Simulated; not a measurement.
Cell and atoms:

```cif
data_structure
_symmetry_space_group_name_H-M 'F -4 3 m'
_symmetry_Int_Tables_number 216
_cell_length_a 5.4703
_cell_length_b 5.4703
_cell_length_c 5.4703
_cell_angle_alpha 90.000
_cell_angle_beta 90.000
_cell_angle_gamma 90.000
_cell_volume 163.70
loop_
_atom_site_label
_atom_site_type_symbol
_atom_site_symmetry_multiplicity
_atom_site_Wyckoff_symbol
_atom_site_fract_x
_atom_site_fract_y
_atom_site_fract_z
_atom_site_occupancy
Al1 Al 4 a 0.00000 0.00000 0.00000 1
P1 P 4 c 0.25000 0.75000 0.75000 1
```

Before looking at a picture, describe the arrangement of atoms.

The material is AlP. It belongs to space group F-43m (No. 216) and has a face-centred cubic lattice. Its structure type: zinc blende (sphalerite type). There are 8 atoms in the cell: 4 Al, 4 P. The Al atoms are each bonded to four P in a tetrahedral arrangement at 2.37 Å. The coordination shell of P holds four Al in a tetrahedral arrangement at 2.37 Å. The bonds build a three-dimensional framework.

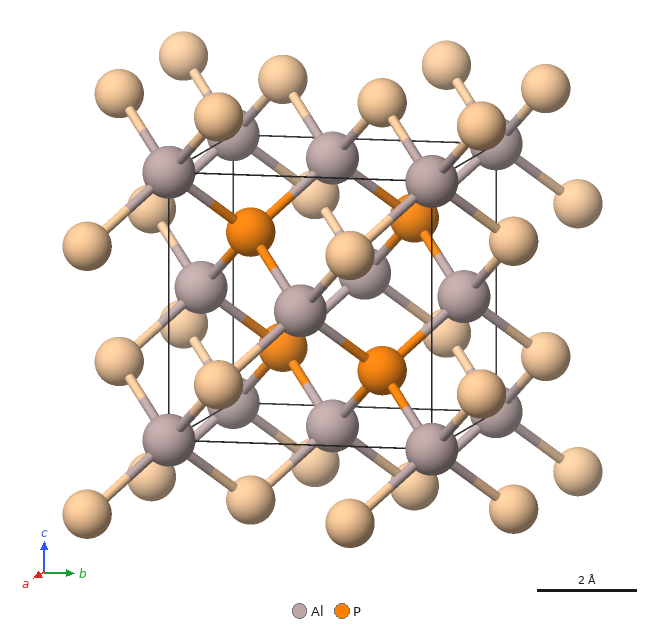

This ball-and-stick model is shown slightly off an axis. Lines trace the edges of the conventional unit cell. Outside the box, the atoms bonded to those within are drawn, in fainter colours.

It goes back to a structure as deposited in the Crystallography Open Database. Cell shown after relaxation with DFT PBEsol, scalar-relativistic, plane waves, PAW.

A run of the PBEsol cell relaxation behind this (2 atoms in its input) needed 6.1 s of wall time on one thread of Arm Neoverse N1. The command was `dft run input.yaml --threads 1 --pin off --max-ram 1228MiB --backend cpu --events-out ev --progress --plain --runs-dir out`. The host was shared, and the program was a development build.
